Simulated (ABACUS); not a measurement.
# NaCoO2: single-point calculation (part 1 of 2)

System: NaCoO2 (4 atoms in the cell).
Method: Kohn-Sham DFT of a periodic cell, PBEsol, PseudoDojo NC SR 0.4.1 PBEsol standard, spin-polarised (ABACUS 3.10.1).

The structure derives from a Materials Project entry.

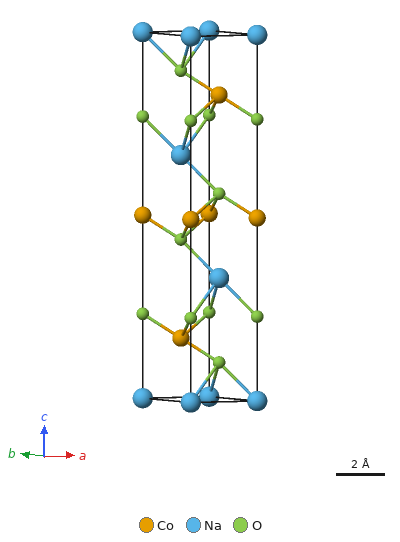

The input geometry (ball-and-stick view of the cell 3 times as large as that of the calculation, set on its symmetry axes, seen at an oblique angle). An atom can appear more than once, as a periodic image. Near neighbours in the periodic cell (some may lie outside the picture): Co has 6 O at 1.93 Å; Na has 6 O at 2.30 Å; O has 3 Co at 1.93 Å and 3 Na at 2.30 Å.

The input
```
INPUT_PARAMETERS
suffix              NaCoO2
calculation         scf
basis_type          pw
pseudo_dir          ./
symmetry            1
dft_functional      pbesol
ecutwfc             97
pseudo_rcut         7
nspin               2
nbands              24
ks_solver           dav
smearing_method     fd
smearing_sigma      0.00367493
scf_thr             1e-08
scf_nmax            100
mixing_type         broyden
mixing_beta         0.4
cal_force           1
cal_stress          1
kpar                4
```

File STRU
```
ATOMIC_SPECIES
Co 58.9332 Co.upf
Na 22.9898 Na.upf
O 15.9990 O.upf

LATTICE_CONSTANT
1.8897261246

LATTICE_VECTORS
1.4406845822 0.8317796313 5.1466551420
-1.4406845822 0.8317796313 5.1466551420
0.0000000000 -1.6635592627 5.1466551420

ATOMIC_POSITIONS
Direct

Co
0.0
1
0.5000000000 0.5000000000 0.5000000000 1 1 1 mag 2

Na
0.0
1
0.0000000000 0.0000000000 0.0000000000 1 1 1 mag 0

O
0.0
2
0.7694070600 0.7694070600 0.7694070600 1 1 1 mag 0
0.2305929400 0.2305929400 0.2305929400 1 1 1 mag 0
```

File KPT
```
K_POINTS
0
Gamma
11 11 11 0 0 0
```

Hardware: 4 threads of AMD EPYC (Zen 5), 32 GiB of memory available, shared host.

Launch command:
```bash
OMP_NUM_THREADS=1 mpirun -np 4 abacus > log
```

Output
```
ABACUS v3.10.1

               Atomic-orbital Based Ab-initio Computation at UStc

 ------------------------------------------------------------------------------------

 READING GENERAL INFORMATION
                           global_out_dir = OUT.NaCoO2/
                           global_in_card = INPUT
                               pseudo_dir = ./
                              orbital_dir =
                                    DSIZE = 4
                                    GSIZE = 1

 READING UNITCELL INFORMATION
                                    ntype = 3
                  lattice constant (Bohr) = 1.88973
              lattice constant (Angstrom) = 1

 READING ATOM TYPE 1
                               atom label = Co
                      L=0, number of zeta = 1
                      L=1, number of zeta = 1
                      L=2, number of zeta = 1
             number of atom for this type = 1
               magnetization of element 1 = 2

 READING ATOM TYPE 2
                               atom label = Na
                      L=0, number of zeta = 1
                      L=1, number of zeta = 1
                      L=2, number of zeta = 1
             number of atom for this type = 1
               magnetization of element 2 = 0

 READING ATOM TYPE 3
                               atom label = O
                      L=0, number of zeta = 1
                      L=1, number of zeta = 1
                      L=2, number of zeta = 1
             number of atom for this type = 2
               magnetization of element 3 = 0

                        TOTAL ATOM NUMBER = 4
DIRECT COORDINATES
    atom                   x                   y                   z     mag                  vx                  vy                  vz
taud_Co1            0.5000000000        0.5000000000        0.5000000000  2.0000        0.0000000000        0.0000000000        0.0000000000
taud_Na1            0.0000000000        0.0000000000        0.0000000000  0.0000        0.0000000000        0.0000000000        0.0000000000
taud_O1            0.7694070600        0.7694070600        0.7694070600  0.0000        0.0000000000        0.0000000000        0.0000000000
taud_O2            0.2305929400        0.2305929400        0.2305929400  0.0000        0.0000000000        0.0000000000        0.0000000000

                          Volume (Bohr^3) = 249.718
                             Volume (A^3) = 37.0044

 Lattice vectors: (Cartesian coordinate: in unit of a_0)
             +1.44068            +0.83178            +5.14666
             -1.44068            +0.83178            +5.14666
                   +0            -1.66356            +5.14666
 Reciprocal vectors: (Cartesian coordinate: in unit of 2 pi/a_0)
            +0.347057           +0.200374           +0.064767
            -0.347057           +0.200374           +0.064767
                   +0           -0.400747           +0.064767
 The esolver type has been set to : ksdft_pw

                PAO radial cut off (Bohr) = 7

 Read in pseudopotential file is Co.upf
                     pseudopotential type = NC
          exchange-correlation functional = PBESOL
                 nonlocal core correction = 1
                        valence electrons = 17
                                     lmax = 2
                           number of zeta = 4
                     number of projectors = 6
                           L of projector = 0
                           L of projector = 0
                           L of projector = 1
                           L of projector = 1
                           L of projector = 2
                           L of projector = 2
                PAO radial cut off (Bohr) = 7

 Read in pseudopotential file is Na.upf
                     pseudopotential type = NC
          exchange-correlation functional = PBESOL
                 nonlocal core correction = 0
                        valence electrons = 9
                                     lmax = 1
                           number of zeta = 3
                     number of projectors = 4
                           L of projector = 0
                           L of projector = 0
                           L of projector = 1
                           L of projector = 1
                PAO radial cut off (Bohr) = 7

 Read in pseudopotential file is O.upf
                     pseudopotential type = NC
          exchange-correlation functional = PBESOL
                 nonlocal core correction = 1
                        valence electrons = 6
                                     lmax = 2
                           number of zeta = 2
                     number of projectors = 5
                           L of projector = 0
                           L of projector = 0
                           L of projector = 1
                           L of projector = 1
                           L of projector = 2
     initial pseudo atomic orbital number = 23
 The readin total magnetization is 2

 SETUP THE ELECTRONS NUMBER
            electron number of element Co = 17
      total electron number of element Co = 17
            electron number of element Na = 9
      total electron number of element Na = 9
             electron number of element O = 6
       total electron number of element O = 12
            AUTOSET number of electrons:  = 38
                           occupied bands = 19
                                   NBANDS = 24
                                   NLOCAL = 36

%%%%%%%%%%%%%%%%%%%%%%%%%%%%%%%%%%%%%%%%%%%%%%%%%%%%%%%%%%%%%%%%%%%%%%%%%%%%%%%%%%%%%%%%%%%%%%%%%%%%%%%%%%
 Warning: the number of valence electrons in pseudopotential > 9 for Co: [Ar] 3d7 4s2
 Warning: the number of valence electrons in pseudopotential > 1 for Na: [Ne] 3s1
 Pseudopotentials with additional electrons can yield (more) accurate outcomes, but may be less efficient.
 If you're confident that your chosen pseudopotential is appropriate, you can safely ignore this warning.
%%%%%%%%%%%%%%%%%%%%%%%%%%%%%%%%%%%%%%%%%%%%%%%%%%%%%%%%%%%%%%%%%%%%%%%%%%%%%%%%%%%%%%%%%%%%%%%%%%%%%%%%%%

 SETUP THE PLANE WAVE BASIS
 energy cutoff for charge/potential (unit:Ry) = 388
            fft grid for charge/potential = [ 72, 72, 72 ]
                        fft grid division = [ 1, 1, 1 ]
        big fft grid for charge/potential = [ 72, 72, 72 ]
                                     nbxx = 373248
                                     nrxx = 373248

 SETUP PLANE WAVES FOR CHARGE/POTENTIAL
                    number of plane waves = 32149
                         number of sticks = 1657

 PARALLEL PW FOR CHARGE/POTENTIAL
     PROC   COLUMNS(POT)             PW
        1           1657          32149
 --------------- sum -------------------
        1           1657          32149
                            number of |g| = 2450
                                  max |g| = 35.0824
                                  min |g| = 0

----------- Double Check Mixing Parameters Begin ------------
mixing_type: broyden
mixing_beta: 0.4
mixing_gg0: 1
mixing_gg0_min: 0.1
mixing_beta_mag: 1.6
mixing_gg0_mag: 0
mixing_ndim: 8
----------- Double Check Mixing Parameters End ------------

 LATTICE VECTORS: (CARTESIAN COORDINATE: IN UNIT OF A0)
             +1.44068            +0.83178            +5.14666
             -1.44068            +0.83178            +5.14666
                   +0            -1.66356            +5.14666
                       right hand lattice = 1
                                   NORM_A = 5.40883
                                   NORM_B = 5.40883
                                   NORM_C = 5.40883
                           ALPHA (DEGREE) = 30.8953
                           BETA  (DEGREE) = 30.8953
                           GAMMA (DEGREE) = 30.8953

 The lattice vectors have been changed (STRU_SIMPLE.cif)

(for optimal symmetric configuration:)
                             BRAVAIS TYPE = 7
                     BRAVAIS LATTICE NAME = 07. Rhombohedral (Trigonal) cell
                                    ibrav = 7
                                    IBRAV = 7
                                  BRAVAIS = TRIGONAL (RHOMBOEDRIC) CELL
                       LATTICE CONSTANT A = 5.40883
                               COS(ALPHA) = 0.858107
Original cell was already a primitive cell.
                        ROTATION MATRICES = 12
              PURE POINT GROUP OPERATIONS = 12
                   SPACE GROUP OPERATIONS = 12
                                       C2 = 3
                                       C3 = 2
                                       C4 = 0
                                       C6 = 0
                                       S1 = 3
                                       S3 = 0
                                       S4 = 0
                                       S6 = 2
                              POINT GROUP = D_3d
                                       C2 = 3
                                       C3 = 2
                                       C4 = 0
                                       C6 = 0
                                       S1 = 3
                                       S3 = 0
                                       S4 = 0
                                       S6 = 2
               POINT GROUP IN SPACE GROUP = D_3d

 SETUP K-POINTS
                                    nspin = 2
                   Input type of k points = Monkhorst-Pack(Gamma)
                                   nkstot = 1331
                       right hand lattice = 1
(for reciprocal lattice: )
                             BRAVAIS TYPE = 7
                     BRAVAIS LATTICE NAME = 07. Rhombohedral (Trigonal) cell
                                    ibrav = 7
                       right hand lattice = 1
(for k-lattice: )
                             BRAVAIS TYPE = 7
                     BRAVAIS LATTICE NAME = 07. Rhombohedral (Trigonal) cell
                                    ibrav = 7
                       right hand lattice = 1
                        ROTATION MATRICES = 12
                               nkstot_ibz = 146
K-POINTS REDUCTION ACCORDING TO SYMMETRY
     IBZ    DIRECT_X    DIRECT_Y    DIRECT_Z  WEIGHT  ibz2bz
       1  0.00000000  0.00000000  0.00000000  0.0008       0
       2  0.09090909  0.00000000  0.00000000  0.0045       1
       3  0.18181818  0.00000000  0.00000000  0.0045       2
       4  0.27272727  0.00000000  0.00000000  0.0045       3
       5  0.36363636  0.00000000  0.00000000  0.0045       4
       6  0.45454545  0.00000000  0.00000000  0.0045       5
       7  0.09090909  0.09090909  0.00000000  0.0045      12
       8  0.18181818  0.09090909  0.00000000  0.0090      13
       9  0.27272727  0.09090909  0.00000000  0.0090      14
      10  0.36363636  0.09090909  0.00000000  0.0090      15
      11  0.45454545  0.09090909  0.00000000  0.0090      16
      12 -0.09090909  0.45454545  0.00000000  0.0090      17
      13 -0.09090909  0.36363636  0.00000000  0.0090      18
      14 -0.09090909  0.27272727  0.00000000  0.0090      19
      15 -0.09090909  0.18181818  0.00000000  0.0090      20
      16 -0.09090909  0.09090909  0.00000000  0.0045      21
      17  0.18181818  0.18181818  0.00000000  0.0045      24
      18  0.27272727  0.18181818  0.00000000  0.0090      25
      19  0.36363636  0.18181818  0.00000000  0.0090      26
      20  0.45454545  0.18181818  0.00000000  0.0090      27
      21 -0.18181818  0.45454545  0.00000000  0.0090      28
      22 -0.18181818  0.36363636  0.00000000  0.0090      29
      23 -0.18181818  0.27272727  0.00000000  0.0090      30
      24 -0.18181818  0.18181818  0.00000000  0.0045      31
      25  0.27272727  0.27272727  0.00000000  0.0045      36
      26  0.36363636  0.27272727  0.00000000  0.0090      37
      27  0.45454545  0.27272727  0.00000000  0.0090      38
      28 -0.27272727  0.45454545  0.00000000  0.0090      39
      29 -0.27272727  0.36363636  0.00000000  0.0090      40
      30 -0.27272727  0.27272727  0.00000000  0.0045      41
[... 116 further k points ...]

                               nkstot now = 146
[... K-POINTS DIRECT COORDINATES: 146 rows ...]

           k-point number in this process = 37
       minimum distributed K point number = 36
[... stars of the k points ...]
                             nks(nspin=2) = 74
                          nkstot(nspin=2) = 292

[... K-POINTS CARTESIAN COORDINATES: 74 rows ...]

[... K-POINTS DIRECT COORDINATES: 74 rows ...]

 SETUP PLANE WAVES FOR WAVE FUNCTIONS
     energy cutoff for wavefunc (unit:Ry) = 97
              fft grid for wave functions = [ 72, 72, 72 ]
                    number of plane waves = 5463
                         number of sticks = 507

 PARALLEL PW FOR WAVE FUNCTIONS
     PROC   COLUMNS(POT)             PW
        1            507           5463
 --------------- sum -------------------
        1            507           5463

 SETUP NONLOCAL PSEUDOPOTENTIALS IN PLANE WAVE BASIS
 Co non-local projectors:
 projector 1 L=0
 projector 2 L=0
 projector 3 L=1
 projector 4 L=1
 projector 5 L=2
 projector 6 L=2
 Na non-local projectors:
 projector 1 L=0
 projector 2 L=0
 projector 3 L=1
 projector 4 L=1
 O non-local projectors:
 projector 1 L=0
 projector 2 L=0
 projector 3 L=1
 projector 4 L=1
 projector 5 L=2
      TOTAL NUMBER OF NONLOCAL PROJECTORS = 52

 Init Non-Local PseudoPotential table :
 Init Non-Local-Pseudopotential done.

                                     npwx = 4048

 Make real space PAO into reciprocal space.
       max mesh points in Pseudopotential = 701
     dq(describe PAO in reciprocal space) = 0.01
                                    max q = 1186

 number of pseudo atomic orbitals for Co is 4
WARNING: norm of atomic wavefunction # 3 of atomic type Co is 0.999987, renormalized
WARNING: norm of atomic wavefunction # 4 of atomic type Co is 0.99734, renormalized

 number of pseudo atomic orbitals for Na is 3
WARNING: norm of atomic wavefunction # 3 of atomic type Na is 0.965363, renormalized

 number of pseudo atomic orbitals for O is 2
WARNING: norm of atomic wavefunction # 2 of atomic type O is 0.999978, renormalized

 -------------------------------------------
 SELF-CONSISTENT
 -------------------------------------------

                                 init_chg = atomic

 PW ALGORITHM --------------- ION=   1  ELEC=   1--------------------------------

          total magnetism (Bohr mag/cell) = 0.821287
       absolute magnetism (Bohr mag/cell) = 0.916171
                        nelec for spin up = 19.4106
                      nelec for spin down = 18.5894

 Density error is 0.725684388231
                          Error Threshold = 0.01
----------------------------------------------------------
     Energy           Rydberg                 eV
----------------------------------------------------------
 E_KohnSham     -462.7296342196      -6295.7596588421
 E_Harris       -466.3293919866      -6344.7368758934
 E_Fermi        0.8115684996         11.0419559124
----------------------------------------------------------

 PW ALGORITHM --------------- ION=   1  ELEC=   2--------------------------------
          total magnetism (Bohr mag/cell) = 5.39376630504e-05
       absolute magnetism (Bohr mag/cell) = 0.246284214027
                        nelec for spin up = 19.0000269688
                      nelec for spin down = 18.9999730312

 Density error is 0.830492798547
                          Error Threshold = 0.0019096957585
----------------------------------------------------------
     Energy           Rydberg                 eV
----------------------------------------------------------
 E_KohnSham     -462.8089119247      -6296.8382873565
 E_Harris       -450.0336891863      -6123.0224648953
 E_Fermi        0.7360725453         10.0147807572
----------------------------------------------------------

 PW ALGORITHM --------------- ION=   1  ELEC=   3--------------------------------
          total magnetism (Bohr mag/cell) = 2.56770974095e-05
       absolute magnetism (Bohr mag/cell) = 0.103514952661
                        nelec for spin up = 19.0000128385
                      nelec for spin down = 18.9999871615

 Density error is 0.0812744272563
                          Error Threshold = 0.0019096957585
----------------------------------------------------------
     Energy           Rydberg                 eV
----------------------------------------------------------
 E_KohnSham     -462.9257696248      -6298.4282179321
 E_Harris       -465.0598603917      -6327.4640124111
 E_Fermi        0.8496706530         11.5603623039
----------------------------------------------------------

 PW ALGORITHM --------------- ION=   1  ELEC=   4--------------------------------
          total magnetism (Bohr mag/cell) = -3.37249672315e-05
       absolute magnetism (Bohr mag/cell) = 0.0340430078839
                        nelec for spin up = 18.9999831375
                      nelec for spin down = 19.0000168625
```

Cost: the PBEsol single point behind this (4 atoms in its input) took 3.7 min on 4 MPI ranks of AMD EPYC 9R45 (Zen 5). The machine was shared with other jobs, which can slow a run.
